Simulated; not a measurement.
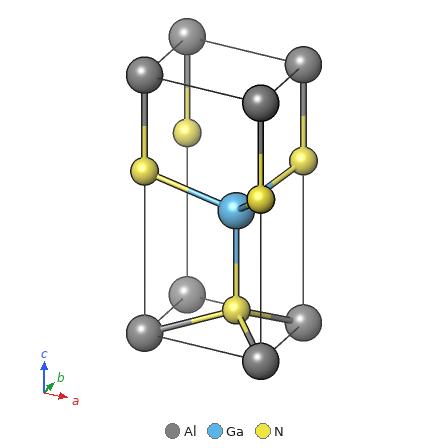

System: AlGaN₂, space group P3m1 (No. 156). The picture shows the cell.

Structure:
```
CELL_PARAMETERS angstrom
3.09501 0.00000 0.00000
-1.54751 2.68036 0.00000
0.00000 0.00000 5.00753
ATOMIC_POSITIONS crystal
Al 0.00000 0.00000 0.99987
Ga 0.66667 0.33333 0.49708
N 0.66667 0.33333 0.11227
N 0.00000 0.00000 0.62718
```

Method: proper piezoelectric stress tensor of an insulator from Berry phases at small strains, Voigt columns xx yy zz yz xz xy, Cartesian axes of the cell vectors; plane waves with PAW datasets, Γ-centred k mesh. Level: PBEsol, no spin polarisation.

```
         setting    value
     wave cutoff   420 eV
          k mesh  12×12×6
     occupations    fixed
        pressure   11 GPa
            ions  relaxed
strain amplitude    0.002
```

Predict the piezoelectric tensor e in Voigt notation.

The largest component is e33 = −1.46 C/m². Eight components exceed 1 % of the largest: e15 = 0.47, e16 = −0.04, e21 = −0.04, e22 = 0.04, e24 = 0.47, e31 = 0.69, e32 = 0.69, e33 = −1.46 C/m².

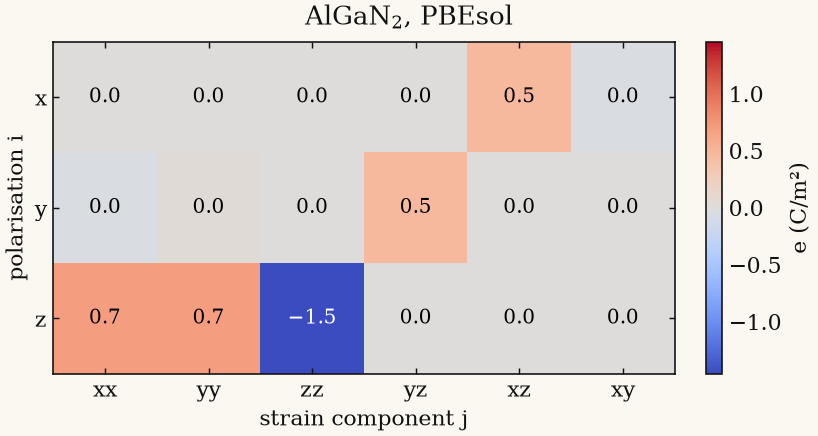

The PBEsol elastic-constant run behind this (4 atoms in its input) took 5.2 min of wall time on one thread of Intel Xeon 6975P-C (Granite Rapids), with a peak memory of 0.64 GiB. Command: `dft run input.yaml --threads 1 --pin off --max-ram 3072MiB --backend cpu --events-out ev --progress --plain --runs-dir out`. The host was shared with other jobs. The program was a development build.
